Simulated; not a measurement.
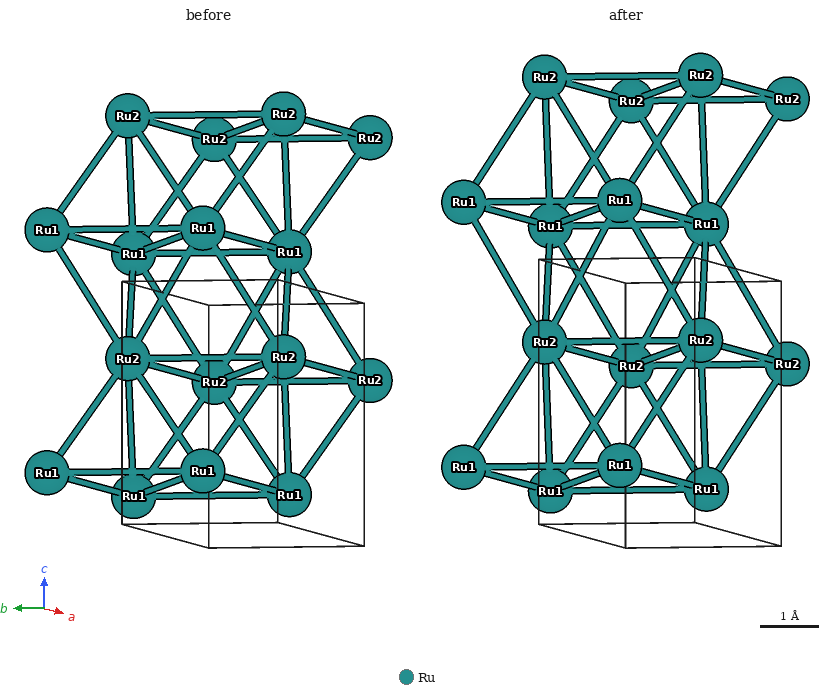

Left: a symmetric starting cell of Ru. Right: the same structure after one change, at the same scale. Style: ball-and-stick. Shown: the cell of the calculation, repeated 2 × 2 × 2 with one cell outlined, from a free direction.

These are results of an electronic-structure code, DFT PBE, scalar-relativistic, plane waves, PAW, not measurements. (plane-wave cutoff 420 eV; k-point mesh 18 × 18 × 10; occupations gaussian; smearing width 0.1 eV; no spin polarisation)

### What distinguishes the right structure from the left one?

The cell is strained by +9.1 % along c and +0.1 % across it (volume +9.4 %), the atoms keeping their fractional coordinates. No relaxation follows. The starting cell wasn't computed here and needn't be at equilibrium, so pressure and forces aren't due to the change alone.

### What does the change do?

The pressure is −18.0 GPa (not all of it need come from the change, since the unchanged cell can be under pressure at this level too). The principal stresses (compression positive) are −39.2 GPa along c and −7.3 GPa across it. All forces vanish by symmetry. Some distances before and after: Ru–Ru 2.650 → 2.811 Å. The space group stays P6_3/mmc (No. 194).

Timing: the PBE single point behind this (2 atoms in its input) took 17 s on one thread (processor not recorded). The program was a development build.
